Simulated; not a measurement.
**Two runs on AlAs**

System: AlAs (Imm2, 2 atoms in the cell).
Method of the first run: DFT PBE, scalar-relativistic, plane waves, PAW, PAW set soft_1, no spin polarisation.

The structure derives from an entry of the Crystallography Open Database. Text and figures count atoms from 1; the logs count them from 0 in places.

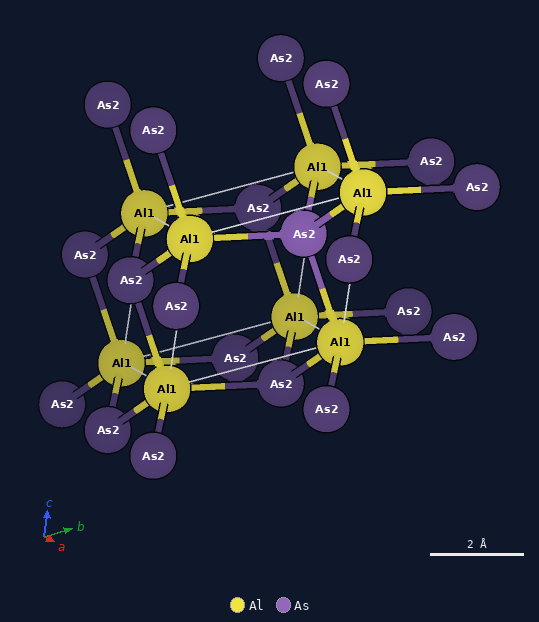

The input geometry (ball-and-stick view of the cell of the calculation, seen slightly off an axis; neighbours outside the cell are drawn fainter; atoms are numbered from 1 in the order of the input).

Input file, the first run:
```yaml
crystal:
  lattice:
    - [0.0, 2.9115075758, 2.9115075758]
    - [2.9115075758, 0.0, 2.9115075758]
    - [2.9115075758, 2.9115075758, 0.0]
  atoms:
    - { symbol: Al, position: [0.0050110277, -0.0050110277, -0.0050110277] }
    - { symbol: As, position: [0.748195377, 0.751804623, 0.751804623] }
basis:
  ecutwfc: 420
kpoints:
  mp_grid: { grid: [8, 8, 8] }
hamiltonian:
  xc: pbe
  pseudopotentials: { kind: paw, paw: { folder: soft_1 } }
scf:
  occupations: { method: gaussian, width: 0.05 }
output:
  forces: true
  stress: true
  eigenvalues: true
```

Command:
```bash
dft run input.yaml --threads 1 --pin off --max-ram 2048MiB --backend cpu --events-out ev --progress --plain --runs-dir out
```

Hardware: 1 thread of Arm Neoverse N1, 98 GiB of memory available, shared host.

Output, shortened to warnings, some set-up lines, iterations and results (the first run):
```
Basis set: ecut = 420 eV, 941 PW (Γ), exchange–correlation on 60×60×60 points (8 copies of the dense FFT grid, shifted against one another)
Symmetry: 4 space group operations
k-points: 95 of 512 (time reversal used)
Initial density: superposition of atomic densities (chi_scale 0.1, normalization cell, long waves kept (reshape's long-wave potential 0.00 eV rms))
[...]
SCF iter   1: F=—  HF=-5394.702056 eV  |F-HF|=—  |Δ(HF+E_count)|=         —  Δρ=3.32e-2  dr2=6.30e-1  ethr=3.10e-3  ⟨swp⟩=5.8  Hψ=7482  notcnv=0
SCF iter   2: F=—  HF=-5394.602228 eV  |F-HF|=—  |Δ(HF+E_count)|=   9.98e-2  Δρ=1.55e-2  dr2=8.96e-2  ethr=3.10e-3  ⟨swp⟩=2.1  Hψ=2397  notcnv=0
SCF iter   3: F=—  HF=-5394.596185 eV  |F-HF|=—  |Δ(HF+E_count)|=   6.04e-3  Δρ=4.32e-3  dr2=1.10e-2  ethr=4.98e-4  ⟨swp⟩=3.0  Hψ=2470  notcnv=0
SCF iter   4: F=—  HF=-5394.593550 eV  |F-HF|=—  |Δ(HF+E_count)|=   2.64e-3  Δρ=7.08e-4  dr2=1.30e-4  ethr=6.08e-5  ⟨swp⟩=2.3  Hψ=2435  notcnv=0
SCF iter   5: F=—  HF=-5394.593595 eV  |F-HF|=—  |Δ(HF+E_count)|=   4.55e-5  Δρ=2.04e-4  dr2=8.39e-6  ethr=7.23e-7  ⟨swp⟩=2.8  Hψ=2133  notcnv=0
SCF iter   6: F=—  HF=-5394.593594 eV  |F-HF|=—  |Δ(HF+E_count)|=   1.06e-6  Δρ=2.12e-5  dr2=1.19e-7  ethr=4.66e-8  ⟨swp⟩=2.0  Hψ=1536  notcnv=0
SCF iter   7: F=-5394.593594 eV  HF=-5394.593594 eV  |F-HF|=1.65e-9  |Δ(HF+E_count)|=   1.98e-7  Δρ=1.61e-6  dr2=1.50e-9  ethr=5.56e-10  ⟨swp⟩=5.1  Hψ=5900  notcnv=0
SCF 1 converged in 7 iterations: F = -5394.593594 eV  dr2 = 1.50e-9
SCF converged after 7 iterations
Free energy (F): -5394.593594 eV
Harris-Foulkes:  -5394.593594 eV  (|F-HF|=1.65e-9)
Internal energy: -5394.593594 eV  (E = F + TS)
E sigma→0 (E₀):  -5394.593594 eV
Fermi energy:    5.992488 eV
--- Per-component energies (eV) ---
  E_band       = -285.229399
  E_kinetic    = 118.625113
  E_local      = -2445.187677  (includes V_loc(G=0)·N_el)
  E_nonlocal   = -383.419914
  E_hartree    = 1321.304564
  E_xc         = -107.242208
  E_vxc        = -101.801106  (∫ρ·V_xc dr)
  E_paw        = -2482.950696  (= ΣΔE_a)
  E_vpaw       = -116.053410  (= ΣTr[D̂ρ^β])
  E_aug_tail   = -0.000009  (compensation charges beyond the density's cutoff)
  E_ewald      = -1415.722768
  E_smearing   = -0.000000  (= −TS)
  E_closure    = 0.000000  (closes the sum)
  Σ components = -5394.593594   (vs F -5394.593594, Δ=0.00e0)
--- Forces (eV/Å), atoms counted from 1 ---
  atom   1  Al     0.30789275     0.00000000     0.00000000
  atom   2  As    -0.30789144    -0.00000000    -0.00000000
  max |Σ_I F_I| component: 1.31e-6 eV/Å
--- Stress (GPa, compression-positive) ---
       -2.972721       0.000000      -0.000000
       -0.000000      -2.929165       0.692983
       -0.000000       0.692983      -2.929165
  P = ⅓ Tr σ = -2.9437 GPa (-29.437 kbar)
```

The input of the second run differs as follows (lines with − go, lines with + come):
```diff
-    - { symbol: Al, position: [0.0050110277, -0.0050110277, -0.0050110277] }
-    - { symbol: As, position: [0.748195377, 0.751804623, 0.751804623] }
+    - { symbol: Al, position: [0.0, 0.0, 0.0] }
+    - { symbol: As, position: [0.75, 0.75, 0.75] }
+  initial_density: { chi_scale: 0.0 }
```

How does the second run compare with the first run?

With the same functional and potentials, the second run lies 3.1 meV per atom lower. The gap on the mesh goes from 1.30 to 1.40 eV. The largest force goes from 0.308 to 0.000 eV/Å. The number of SCF iterations is the same. The irreducible k-points go from 95 to 29. On the same kind of shared host the second run took about 0.34 times as long.

Output, shortened to warnings, some set-up lines, iterations and results (the second run):
```
Basis set: ecut = 420 eV, 941 PW (Γ), exchange–correlation on 60×60×60 points (8 copies of the dense FFT grid, shifted against one another)
Symmetry: 24 space group operations
k-points: 29 of 512 (time reversal used)
Initial density: superposition of atomic densities (chi_scale 0, normalization cell)
[...]
SCF iter   1: F=—  HF=-5394.791750 eV  |F-HF|=—  |Δ(HF+E_count)|=         —  Δρ=3.53e-2  dr2=8.58e-1  ethr=3.10e-3  ⟨swp⟩=5.7  Hψ=2261  notcnv=0
SCF iter   2: F=—  HF=-5394.611074 eV  |F-HF|=—  |Δ(HF+E_count)|=   1.81e-1  Δρ=1.53e-2  dr2=9.08e-2  ethr=3.10e-3  ⟨swp⟩=2.2  Hψ=787  notcnv=0
SCF iter   3: F=—  HF=-5394.601329 eV  |F-HF|=—  |Δ(HF+E_count)|=   9.74e-3  Δρ=5.31e-3  dr2=1.36e-2  ethr=5.05e-4  ⟨swp⟩=2.9  Hψ=757  notcnv=0
SCF iter   4: F=—  HF=-5394.599660 eV  |F-HF|=—  |Δ(HF+E_count)|=   1.67e-3  Δρ=7.90e-4  dr2=1.87e-4  ethr=7.53e-5  ⟨swp⟩=3.0  Hψ=751  notcnv=0
SCF iter   5: F=—  HF=-5394.599710 eV  |F-HF|=—  |Δ(HF+E_count)|=   5.00e-5  Δρ=2.10e-4  dr2=9.67e-6  ethr=1.04e-6  ⟨swp⟩=2.6  Hψ=655  notcnv=0
SCF iter   6: F=—  HF=-5394.599708 eV  |F-HF|=—  |Δ(HF+E_count)|=   1.94e-6  Δρ=2.28e-5  dr2=1.36e-7  ethr=5.37e-8  ⟨swp⟩=2.1  Hψ=473  notcnv=0
SCF iter   7: F=-5394.599708 eV  HF=-5394.599708 eV  |F-HF|=1.53e-9  |Δ(HF+E_count)|=   2.47e-7  Δρ=1.55e-6  dr2=1.27e-9  ethr=5.56e-10  ⟨swp⟩=5.2  Hψ=1771  notcnv=0
SCF 1 converged in 7 iterations: F = -5394.599708 eV  dr2 = 1.27e-9
SCF converged after 7 iterations
Free energy (F): -5394.599708 eV
Harris-Foulkes:  -5394.599708 eV  (|F-HF|=1.53e-9)
Internal energy: -5394.599708 eV  (E = F + TS)
E sigma→0 (E₀):  -5394.599708 eV
Fermi energy:    5.942253 eV
--- Per-component energies (eV) ---
  E_band       = -285.223929
  E_kinetic    = 118.617977
  E_local      = -2445.112097  (includes V_loc(G=0)·N_el)
  E_nonlocal   = -383.421140
  E_hartree    = 1321.273313
  E_xc         = -107.240166
  E_vxc        = -101.798673  (∫ρ·V_xc dr)
  E_paw        = -2482.951536  (= ΣΔE_a)
  E_vpaw       = -116.055388  (= ΣTr[D̂ρ^β])
  E_aug_tail   = -0.000009  (compensation charges beyond the density's cutoff)
  E_ewald      = -1415.766050
  E_smearing   = -0.000000  (= −TS)
  E_closure    = 0.000000  (closes the sum)
  Σ components = -5394.599708   (vs F -5394.599708, Δ=0.00e0)
--- Forces (eV/Å), atoms counted from 1 ---
  atom   1  Al    -0.00000000     0.00000000     0.00000000
  atom   2  As     0.00000000     0.00000000     0.00000000
  max |Σ_I F_I| component: 1.25e-16 eV/Å
--- Stress (GPa, compression-positive) ---
       -2.976541       0.000000      -0.000000
        0.000000      -2.976541       0.000000
       -0.000000       0.000000      -2.976541
  P = ⅓ Tr σ = -2.9765 GPa (-29.765 kbar)
```

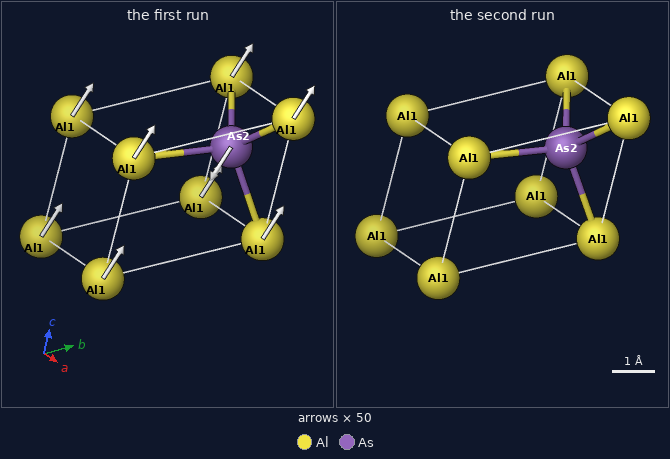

The two input geometries at one scale (ball-and-stick view of the cell of the calculation, seen slightly off an axis). The white arrows on the first give the shifts of the atoms relative to the cell, with their mean removed, magnified 50 times. The largest moves, 0.020 Å, are those of Al1 and As2. By element the largest moves are Al 0.020 Å, As 0.020 Å. (The mean shift of all atoms is removed.) The lattice vectors keep their values. Among the contacts that change: Al1–As2 2.545 → 2.521 Å.

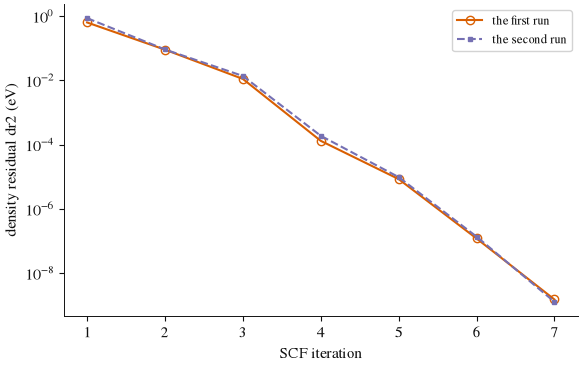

Convergence of the two runs: density residual dr2 against the SCF iteration. The first run takes 7 iterations in all, and the second run takes 7.

The two runs side by side:

| quantity | the first run | the second run |
| --- | --- | --- |
| outcome | converged | converged |
| free energy per atom (eV) | −2697.2968 | −2697.2999 |
| gap on the mesh (eV) | 1.30 | 1.40 |
| pressure (GPa) | −2.94 | −2.98 |
| largest force (eV/Å) | 0.308 | 0.000 |
| SCF iterations | 7 | 7 |
| irreducible k-points | 95 | 29 |
| plane waves at Γ | 941 | 941 |
| wall time (shared host) | 10 s | 3.5 s |
